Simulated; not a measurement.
System: CoSi₂, space group Fm-3m (No. 225).

Structure:
```yaml
crystal:
  lattice:
    - [0.00000, 2.67800, 2.67800]
    - [2.67800, 0.00000, 2.67800]
    - [2.67800, 2.67800, 0.00000]
  atoms:
    - { symbol: Co, position: [0.00000, 0.00000, 0.00000] }
    - { symbol: Si, position: [0.75000, 0.75000, 0.75000] }
    - { symbol: Si, position: [0.25000, 0.25000, 0.25000] }
```

Calculation: plane-wave DFT, collinear spins; energies at scaled volumes of the given cell, shape and fractions fixed, counted from the fit's minimum, third-order Birch-Murnaghan fit. Level: PBEsol, collinear spin.

- k mesh: 9×9×9
- occupations: Fermi–Dirac
- smearing width: 0.05 eV
- potentials: built-in PAW
- wave cutoff: 420 eV
- density cutoff: 1680 eV

Describe the result: the energy and pressure against volume. The volume takes the values 12.04, 12.29, 12.55, 12.80, 13.06, 13.32, 13.57 Å³/atom.

A third-order Birch–Murnaghan fit gives V0 = 12.50 Å³/atom, B0 = 194 GPa and B′ = 4.5. The energy is 11.06 meV/atom at volume 12.04 Å³/atom and 48.02 meV/atom at 13.57 Å³/atom; the lowest computed point is at volume 12.55 Å³/atom (0.13 meV/atom), and no other minimum shows. The pressure falls from 7.95 GPa at volume 12.04 Å³/atom to −13.26 GPa at 13.57 Å³/atom, and changes sign near 12.50 Å³/atom.

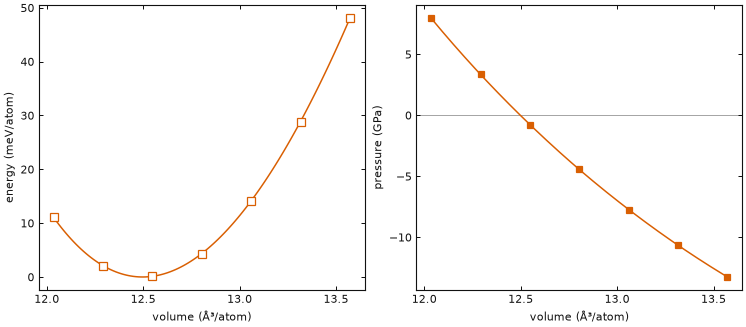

A run of the PBEsol equation of state behind this (3 atoms in its input) took 36 s of wall time on one thread of Intel Xeon at 2.3 GHz. The host was shared, and the program was a development build.
